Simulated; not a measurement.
Na: several calculations on one system

**1. Relaxation**

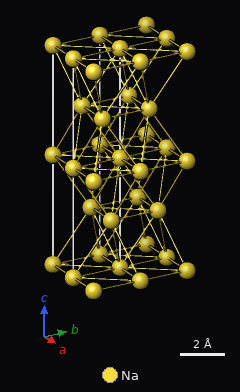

Crystalline Na (set up in P6_3/mmc), before the relaxation. The picture is a ball-and-stick view of the cell of the calculation, repeated 2 × 2 × 1 with one cell outlined, seen slightly off an axis.

Case: relaxed at 15 GPa.

Method: DFT PBE, scalar-relativistic, plane waves, PAW.

Input
```yaml
crystal:
  lattice:
    - [3.1402680526, 0.0, 0.0]
    - [-1.5701340263, 2.7195519082, 0.0]
    - [0.0, 0.0, 10.2169903212]
  atoms:
    - { symbol: Na, position: [0.0, 0.0, 0.0] }
    - { symbol: Na, position: [0.3333333333, 0.6666666667, 0.25] }
    - { symbol: Na, position: [0.0, 0.0, 0.5] }
    - { symbol: Na, position: [0.6666666667, 0.3333333333, 0.75] }
basis:
  ecutwfc: 420
kpoints:
  mp_grid: { grid: [18, 18, 4] }
hamiltonian:
  xc: pbe
scf:
  occupations: { method: gaussian, width: 0.1 }
output:
  forces: true
  stress: true
  eigenvalues: true
relax:
  adjacent_minimum: "off"
  f_tol: 0.008
  max_steps: 50
  cell: { stress_tol: 0.08, p_target: 15.0 }
```

Launched with:
```bash
dft run input.yaml --threads 1 --pin off --max-ram 2560MiB --backend cpu --events-out ev --progress --plain --runs-dir out
```

Q: Where does the relaxation end?

A: The atoms keep their places relative to the cell (all moves are under 0.005 Å). The volume changes by −8.2 %, with a = b 3.140 → 3.042 Å (−3.1 %), c 10.217 → 9.991 Å (−2.2 %). Near-neighbour distances that change, for instance: Na1–Na1 3.140 → 3.042 Å, Na1–Na2 3.132 → 3.053 Å. The space group stays P6_3/mmc (No. 194). The energy rises by 0.575 eV per cell of the calculation in 3 accepted moves (4 points after the start). With the target pressure of 15 GPa, the enthalpy E + pV changes by −96.0 meV per cell of the calculation. All forces vanish by symmetry, so only the cell relaxes. The pressure goes from 10.98 to 14.99 GPa. At 1 point the geometry stayed and the basis and grid were re-selected for the new cell (energy shift of 0.4 meV per cell of the calculation at most each time). Cost: 33 s on 1 thread of Intel(R) Xeon(R) Platinum 8488C (Sapphire Rapids), with other jobs on the host, peak memory 0.51 GiB.

History of the run:

```csv
step,"E − E(0), meV/atom","pressure, GPa","volume, Å³/atom",note
0,0.00,10.98,21.814,
1,166.40,15.62,19.784,
2,142.90,14.96,20.030,
3,143.70,14.98,20.021,
4,143.79,14.99,20.021,"same geometry, new basis"
```

After the run, drawn alike:

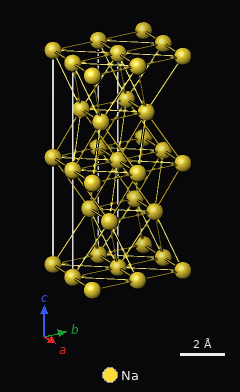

**2. Relaxation**

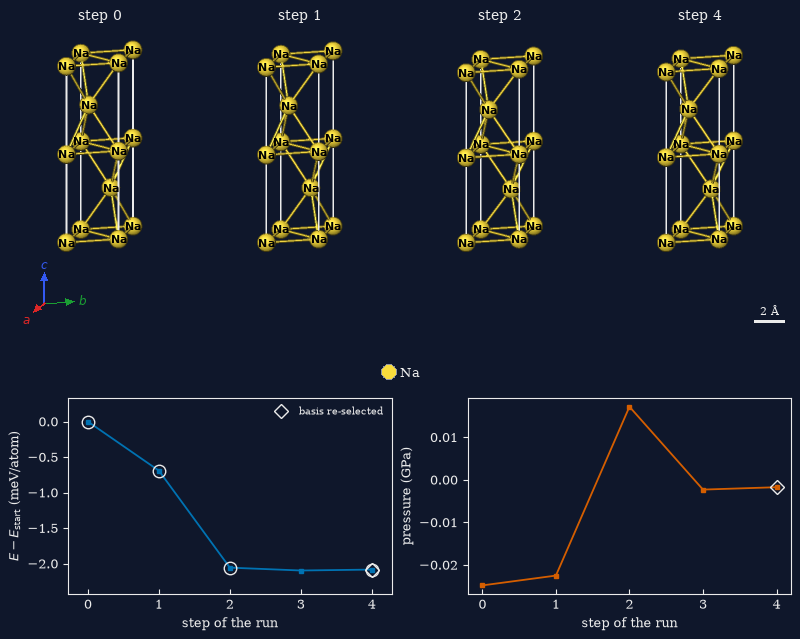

Frames of a relaxation of a crystal of Na (set up in P6_3/mmc), marked on the history of the run. The picture is a ball-and-stick view of the cell of the calculation, seen slightly off an axis.

Computed with an electronic-structure code, DFT PBE, scalar-relativistic, plane waves, PAW. Settings: plane-wave cutoff 420 eV; k-point mesh 12 × 12 × 4; occupations gaussian; smearing width 0.1 eV; no spin polarisation; cell and atoms relaxed; force threshold 0.005 eV/Å; at most 80 steps.

Q: Describe the path.

A: No atom moves by more than 0.005 Å relative to the cell. Cell: a = b 3.700 → 3.753 Å (+1.4 %), c 12.537 → 12.143 Å (−3.1 %). Volume −0.4 %. Near-neighbour distances that change, for instance: Na–Na 3.793 → 3.730 Å, Na–Na 3.700 → 3.753 Å. The space group stays P6_3/mmc (No. 194). After 3 accepted moves (4 points after the start) the energy has fallen by 2.1 meV per atom. All forces vanish by symmetry, so only the cell relaxes. The pressure goes from −0.02 to 0.00 GPa. The SCF was repeated once at an unchanged geometry on a basis and grid sized afresh for the cell, which shifted the energy by less than 0.05 meV per atom at most. From step 0 to 1: energy −0.7 meV per atom. From step 1 to 2: volume −0.6 %, energy −1.4 meV per atom. From step 2 to 4: volume +0.2 %, energy 0.0 meV per atom.

| step | E − E(0), meV/atom | pressure, GPa | volume, Å³/atom | note |
| --- | --- | --- | --- | --- |
| 0 | 0.00 | -0.02 | 37.168 |  |
| 1 | -0.69 | -0.02 | 37.142 |  |
| 2 | -2.06 | 0.02 | 36.934 |  |
| 3 | -2.10 | 0.00 | 37.024 |  |
| 4 | -2.08 | 0.00 | 37.024 | same geometry, new basis |

**3. A change**

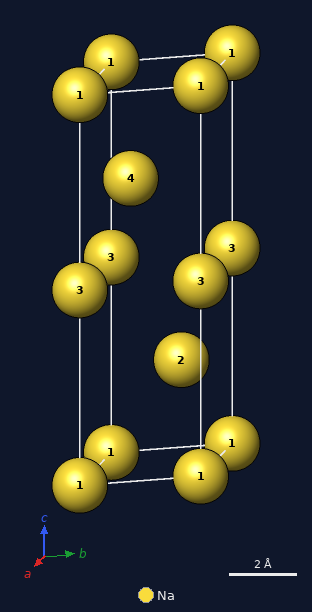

Reference structure: crystalline Na (set up in P6_3/mmc). Style: spheres-only. Shown: the cell of the calculation, slightly off an axis.

Method: DFT PBE, scalar-relativistic, plane waves, PAW. (plane-wave cutoff 420 eV; occupations gaussian; smearing width 0.1 eV; no spin polarisation) The k-mesh is chosen for each cell (12×12×4, 18×18×6).

The variant: The crystal is put under a hydrostatic pressure of 60 GPa. Cell and atoms are relaxed at that pressure.

Input
```yaml
crystal:
  lattice:
    - [2.7644072619, 0.0, 0.0]
    - [-1.382203631, 2.3940469152, 0.0]
    - [0.0, 0.0, 9.052298394]
  atoms:
    - { symbol: Na, position: [0.0, 0.0, 0.0] }
    - { symbol: Na, position: [0.3333333333, 0.6666666667, 0.25] }
    - { symbol: Na, position: [0.0, 0.0, 0.5] }
    - { symbol: Na, position: [0.6666666667, 0.3333333333, 0.75] }
basis:
  ecutwfc: 420
kpoints:
  mp_grid: { grid: [18, 18, 6] }
hamiltonian:
  xc: pbe
scf:
  occupations: { method: gaussian, width: 0.1 }
output:
  forces: true
  stress: true
  eigenvalues: true
relax:
  adjacent_minimum: "off"
  f_tol: 0.008
  max_steps: 50
  cell: { stress_tol: 0.08, p_target: 60.0 }
```

Run as
```bash
dft run input.yaml --threads 1 --pin off --max-ram 2560MiB --backend cpu --events-out ev --progress --plain --runs-dir out
```

Predict the response.

It costs 1893 meV per atom. (The two runs use different k-meshes.) The pressure goes from 0.0 to 60.1 GPa. The volume changes by −65.2 %, with a = b 3.753 → 2.629 Å (−29.9 %), c 12.143 → 8.603 Å (−29.2 %). No atom moves by more than 0.005 Å relative to the cell. Some distances before and after: Na–Na 5.291 → 3.720 Å, Na–Na 3.753 → 2.629 Å, Na–Na 3.730 → 2.632 Å. The space group stays P6_3/mmc (No. 194).

The changed structure in the same view:

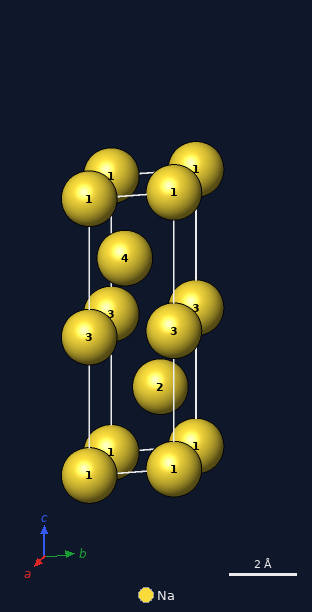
